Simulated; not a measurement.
**Geometry relaxation of VSi$_{2}$ (part 2 of 2)**

VSi$_{2}$ (Fddd, 12 atoms in the cell); DFT PBE, scalar-relativistic, plane waves, PAW, spin-polarised; cutoff 420 eV, 8×6×6 k-mesh, Gaussian smearing of 0.1 eV, collinear spins. The structure derives from an entry of the Crystallography Open Database. It belongs to a series of runs on one base structure; here: 4 of 4 Ti sites taken by V, cell and atoms relaxed.

Geometry of the input (Å; fractional positions):
```
4.5462  0.0000  0.0000
0.0000  -4.0120  4.2054
0.0000  -4.0120  -4.2054
V  0.2500  0.5000  -0.0000
V  0.7500  1.0000  0.5000
V  0.0000  0.5000  0.5000
V  0.5000  0.0000  0.0000
Si 0.7500  0.6605  0.1605
Si 0.2500  0.1605  0.6605
Si 0.7500  0.3395  0.8395
Si 0.2500  0.8395  0.3395
Si 0.0000  0.8395  0.8395
Si 0.5000  0.3395  0.3395
Si 0.0000  0.1605  0.1605
Si 0.5000  0.6605  0.6605
```

### Output, continued
```
--- Forces (eV/Å), atoms counted from 1 ---
  atom   1  V      0.00000000     0.00000000     0.00000000
  atom   2  V      0.00000000     0.00000000     0.00000000
  atom   3  V     -0.00000000     0.00000000    -0.00000000
  atom   4  V     -0.00000000     0.00000000    -0.00000000
  atom   5  Si     0.00000000    -0.00847285     0.00000000
  atom   6  Si     0.00000000    -0.00847285     0.00000000
  atom   7  Si     0.00000000     0.00847285     0.00000000
  atom   8  Si     0.00000000     0.00847285     0.00000000
  atom   9  Si     0.00000000     0.00847285    -0.00000000
  atom  10  Si     0.00000000     0.00847285    -0.00000000
  atom  11  Si     0.00000000    -0.00847285    -0.00000000
  atom  12  Si     0.00000000    -0.00847285    -0.00000000
  max |Σ_I F_I| component: 2.08e-17 eV/Å
--- Stress (GPa, compression-positive) ---
       -0.004002       0.000000       0.000000
        0.000000       0.054167      -0.000000
        0.000000      -0.000000      -0.001021
  P = ⅓ Tr σ = 0.0164 GPa (0.164 kbar)
--- Band table (eV; the first three rows and the last of 130) ---
  k-point 0 ↑: bands = ["-49.8352", "-49.8251", "-49.8251", "-49.8154", "-23.8197", "-23.8197", "-23.8131", "-23.7911", "-23.7184", "-23.7082", "-23.7002", "-23.7002", "-23.6543", "-23.6504", "-23.6504", "-23.6440", "0.5202", "4.4061", "4.4061", "4.4800", "4.4800", "6.7448", "7.9291", "8.1845", "8.3007", "8.8411", "8.8411", "9.7183", "10.2477", "10.8138", "11.0931", "11.6596", "11.8540", "12.1257", "12.2456", "12.2456", "12.3032", "12.4947", "12.4947", "12.7043", "12.7043", "13.9208", "13.9208", "15.0160", "15.5314", "15.5314", "16.4344", "16.6641", "16.6910", "16.6919", "16.6919", "16.7462", "16.8831", "16.9458", "17.0884", "17.4696", "17.4950", "17.4950"]
  k-point 1 ↑: bands = ["-49.8345", "-49.8258", "-49.8245", "-49.8160", "-23.8187", "-23.8135", "-23.8111", "-23.7883", "-23.7246", "-23.7102", "-23.7090", "-23.7010", "-23.6522", "-23.6499", "-23.6479", "-23.6436", "0.6410", "3.3427", "4.4835", "4.5952", "5.6032", "6.3022", "7.1357", "8.5474", "8.9463", "9.0181", "9.3984", "9.4094", "10.1039", "10.6822", "11.4360", "11.7141", "11.8055", "11.9131", "11.9438", "12.0452", "12.2500", "12.3297", "12.4380", "12.8065", "13.1033", "13.7815", "13.8763", "14.8725", "15.4307", "15.6164", "16.1651", "16.3418", "16.5143", "16.5503", "16.6436", "16.8691", "17.0362", "17.1055", "17.2996", "17.3427", "17.5004", "17.8020"]
  k-point 2 ↑: bands = ["-49.8327", "-49.8276", "-49.8227", "-49.8178", "-23.8158", "-23.8099", "-23.7960", "-23.7761", "-23.7450", "-23.7297", "-23.7092", "-23.7033", "-23.6492", "-23.6488", "-23.6443", "-23.6429", "0.9997", "2.3752", "4.7205", "4.9316", "5.6573", "6.2195", "6.7191", "8.6148", "9.2520", "9.5253", "9.5455", "10.2363", "10.2365", "10.6096", "11.2630", "11.3511", "11.4308", "11.7507", "11.9957", "12.0115", "12.1544", "12.2445", "12.4473", "12.6075", "13.3172", "13.4924", "13.7250", "14.5515", "15.4345", "15.8018", "15.8414", "16.0358", "16.1893", "16.5867", "16.5944", "16.7251", "16.7617", "17.2941", "17.4410", "17.5008", "17.6617", "17.8672"]
  k-point 64 ↓: bands = ["-49.8252", "-49.8252", "-49.8252", "-49.8252", "-23.7732", "-23.7732", "-23.7732", "-23.7732", "-23.7540", "-23.7540", "-23.7540", "-23.7540", "-23.6425", "-23.6425", "-23.6425", "-23.6425", "3.4041", "3.4041", "3.4041", "3.4041", "5.5557", "5.5557", "5.5557", "5.5557", "10.7404", "10.7404", "10.7404", "10.7404", "11.1000", "11.1000", "11.1000", "11.1000", "11.7343", "11.7343", "11.7343", "11.7343", "12.1769", "12.1769", "12.1769", "12.1769", "14.5972", "14.5972", "14.5972", "14.5972", "15.5990", "15.5990", "15.5990", "15.5990", "16.0237", "16.0237", "16.0237", "16.0237", "16.6597", "16.6597", "16.6597", "16.6597", "17.8698", "17.8698"]
--- Relaxed structure (1 steps of the walk, 1 accepted, 1 SCFs on fresh bases) ---
  F+E_penalty+E_count = -16741.65041645 eV   max|allowed force component| = 8.473e-3 eV/Å   (the final SCF, on the basis selected at the relaxed cell)
  cell:  # Å, volume = 153.4080 Å³
    - [4.546245902, 0.0, 0.0]
    - [0.0, -4.011963534, 4.2054087298]
    - [0.0, -4.011963534, -4.2054087298]
  atoms:
    - { symbol: V, position: [0.25, 0.5, -2.7755575615628914e-17] }
    - { symbol: V, position: [0.75, 1.0, 0.5] }
    - { symbol: V, position: [0.0, 0.49999999999999994, 0.49999999999999994] }
    - { symbol: V, position: [0.5, 0.0, 0.0] }
    - { symbol: Si, position: [0.75, 0.6605461675, 0.16054616749999995] }
    - { symbol: Si, position: [0.25, 0.16054616749999995, 0.6605461675] }
    - { symbol: Si, position: [0.75, 0.33945383249999994, 0.8394538324999999] }
    - { symbol: Si, position: [0.25, 0.8394538324999999, 0.33945383249999994] }
    - { symbol: Si, position: [0.0, 0.8394538324999999, 0.8394538324999999] }
    - { symbol: Si, position: [0.5, 0.33945383249999994, 0.33945383249999994] }
    - { symbol: Si, position: [0.0, 0.16054616749999998, 0.16054616749999998] }
    - { symbol: Si, position: [0.5, 0.6605461675, 0.6605461675] }
--- Löwdin populations: 12 sites ---
  site symbol       q [e]    m [muB]
     0      V     12.6355     0.0000
     1      V     12.6355     0.0000
     2      V     12.6355     0.0000
     3      V     12.6355     0.0000
     4     Si      4.0472    -0.0000
     5     Si      4.0472    -0.0000
     6     Si      4.0472    -0.0000
     7     Si      4.0472    -0.0000
     8     Si      4.0472    -0.0000
     9     Si      4.0472    -0.0000
    10     Si      4.0472    -0.0000
    11     Si      4.0472    -0.0000
  spilling = 0.012858 (of n_electrons = 84.000000)
```

### File populations.tsv
```
# site	symbol	l	j	q_up	q_dn
# orbitals = lowdin
# n_electrons = 84.000000
# spilling = 0.012858
0	V	0_3S	-	0.989176	0.989176
0	V	0_4S	-	0.198014	0.198014
0	V	1_3P	-	2.993917	2.993917
0	V	2_3D	-	2.136661	2.136659
1	V	0_3S	-	0.989176	0.989176
1	V	0_4S	-	0.198014	0.198014
1	V	1_3P	-	2.993917	2.993917
1	V	2_3D	-	2.136661	2.136659
2	V	0_3S	-	0.989176	0.989176
2	V	0_4S	-	0.198014	0.198014
2	V	1_3P	-	2.993917	2.993917
2	V	2_3D	-	2.136661	2.136659
3	V	0_3S	-	0.989176	0.989176
3	V	0_4S	-	0.198014	0.198014
3	V	1_3P	-	2.993917	2.993917
3	V	2_3D	-	2.136661	2.136659
4	Si	0_3S	-	0.619338	0.619338
4	Si	1_3P	-	1.404275	1.404275
5	Si	0_3S	-	0.619338	0.619338
5	Si	1_3P	-	1.404275	1.404275
6	Si	0_3S	-	0.619338	0.619338
6	Si	1_3P	-	1.404275	1.404275
7	Si	0_3S	-	0.619338	0.619338
7	Si	1_3P	-	1.404275	1.404275
8	Si	0_3S	-	0.619338	0.619338
8	Si	1_3P	-	1.404275	1.404275
9	Si	0_3S	-	0.619338	0.619338
9	Si	1_3P	-	1.404275	1.404275
10	Si	0_3S	-	0.619338	0.619338
10	Si	1_3P	-	1.404275	1.404275
11	Si	0_3S	-	0.619338	0.619338
11	Si	1_3P	-	1.404275	1.404275
```

### Trajectory as extended XYZ (Å, eV, eV/Å), 2 frames, from step=1 to step=2
```
12
Lattice="4.5462 0.0000 0.0000 0.0000 -4.0120 4.2054 0.0000 -4.0120 -4.2054" Properties=species:S:1:pos:R:3:forces:R:3 step=1 energy=-16741.65042 pressure_GPa=0.02
V     1.1366   -2.0060    2.1027    0.0000   0.0000   0.0000
V     3.4097   -6.0179    2.1027    0.0000   0.0000   0.0000
V     0.0000   -4.0120    0.0000    0.0000   0.0000   0.0000
V     2.2731    0.0000    0.0000    0.0000   0.0000   0.0000
Si    3.4097   -3.2942    2.1027    0.0000  -0.0085   0.0000
Si    1.1366   -3.2942   -2.1027    0.0000  -0.0085   0.0000
Si    3.4097   -4.7297   -2.1027    0.0000   0.0085   0.0000
Si    1.1366   -4.7297    2.1027    0.0000   0.0085   0.0000
Si    0.0000   -6.7357    0.0000    0.0000   0.0085   0.0000
Si    2.2731   -2.7238    0.0000    0.0000   0.0085   0.0000
Si    0.0000   -1.2882    0.0000    0.0000  -0.0085   0.0000
Si    2.2731   -5.3002    0.0000    0.0000  -0.0085   0.0000
12
Lattice="4.5462 0.0000 0.0000 0.0000 -4.0120 4.2054 0.0000 -4.0120 -4.2054" Properties=species:S:1:pos:R:3:forces:R:3 step=2 energy=-16741.65042 pressure_GPa=0.02
V     1.1366   -2.0060    2.1027    0.0000   0.0000   0.0000
V     3.4097   -6.0179    2.1027    0.0000   0.0000   0.0000
V     0.0000   -4.0120    0.0000    0.0000   0.0000   0.0000
V     2.2731    0.0000    0.0000    0.0000   0.0000   0.0000
Si    3.4097   -3.2942    2.1027    0.0000  -0.0085   0.0000
Si    1.1366   -3.2942   -2.1027    0.0000  -0.0085   0.0000
Si    3.4097   -4.7297   -2.1027    0.0000   0.0085   0.0000
Si    1.1366   -4.7297    2.1027    0.0000   0.0085   0.0000
Si    0.0000   -6.7357    0.0000    0.0000   0.0085   0.0000
Si    2.2731   -2.7238    0.0000    0.0000   0.0085   0.0000
Si    0.0000   -1.2882    0.0000    0.0000  -0.0085   0.0000
Si    2.2731   -5.3002    0.0000    0.0000  -0.0085   0.0000
```

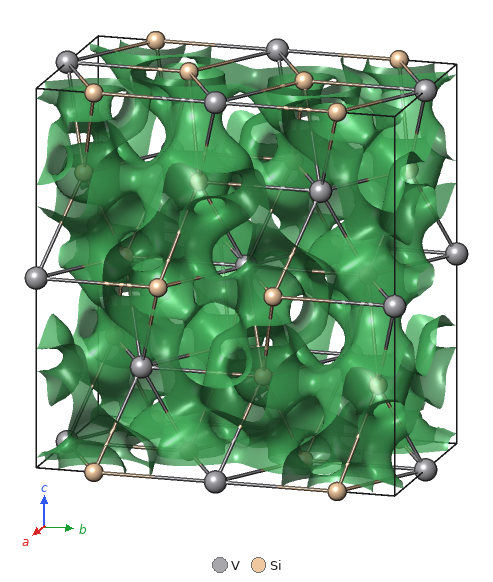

*Isosurface of the ELF at 0.55 (green), seen slightly off an axis. Only the valence region is drawn (cores and ρ < 0.01 e/Å³ removed). Sticks mark near contacts. The outline is the cell set on symmetry axes.*

The ELF exceeds this value in one network that runs through the whole crystal, counted in one cell of 24 atoms. Along the contacts the grid gives the following. Si–Si (2.46 Å): the ELF peaks at about 0.75 between the atoms (a covalent bond). V–Si (2.50 Å): the ELF is about 0.40 at the midpoint. In a PAW calculation such maps are meaningful between the atoms, not at the nuclei.

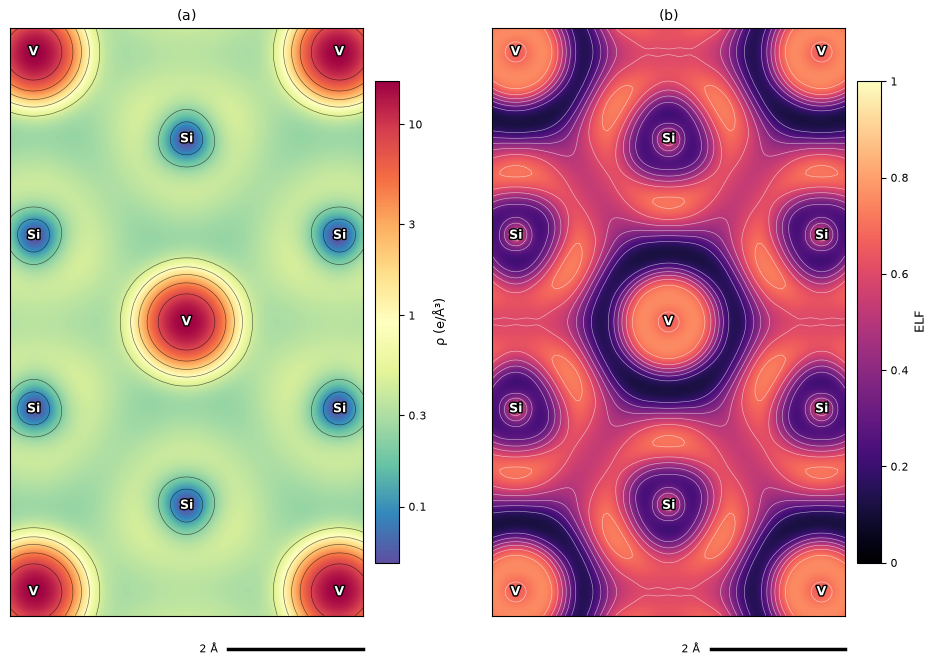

*(a) valence pseudo-density; (b) ELF on the (001) plane of the conventional cell.*

V–Si (2.61 Å): ρ is about 0.33 e/Å³ halfway; the ELF is about 0.45 at the midpoint. V–Si (2.72 Å): ρ is about 0.27 e/Å³ halfway; the ELF is about 0.40 at the midpoint. Away from the nuclei the density in this plane falls to 0.25 e/Å³ at its lowest. The strong features right at V lie inside the PAW spheres (semicore, d or f shells) and say nothing about bonding.

### Key numbers

- outcome: converged
- space group (tolerance 0.01 Å): Fddd (70)
- electrons treated: 84
- free energy: −16741.6504 eV
- Fermi energy: 14.169 eV
- gap on the k-point mesh: none (metallic)
- net moment of the cell: 0.00 μB
- integrated absolute moment: 0.00 μB
- pressure: 0.02 GPa
- final volume: 153.41 Å³
- largest force (length of the vector) at the end: 0.008 eV/Å
- final cell: a = 4.546 Å, b = 5.812 Å, c = 5.812 Å, α = 92.70°, β = 90.00°, γ = 90.00°
- hardware: 2 threads of AMD EPYC (Zen 3), 192 GiB of memory available, shared host
- wall time: 1.8 min (CPU time 3.6 min)
- peak memory: 1.1 GiB

Warnings of the run: starting moments were lost or changed.
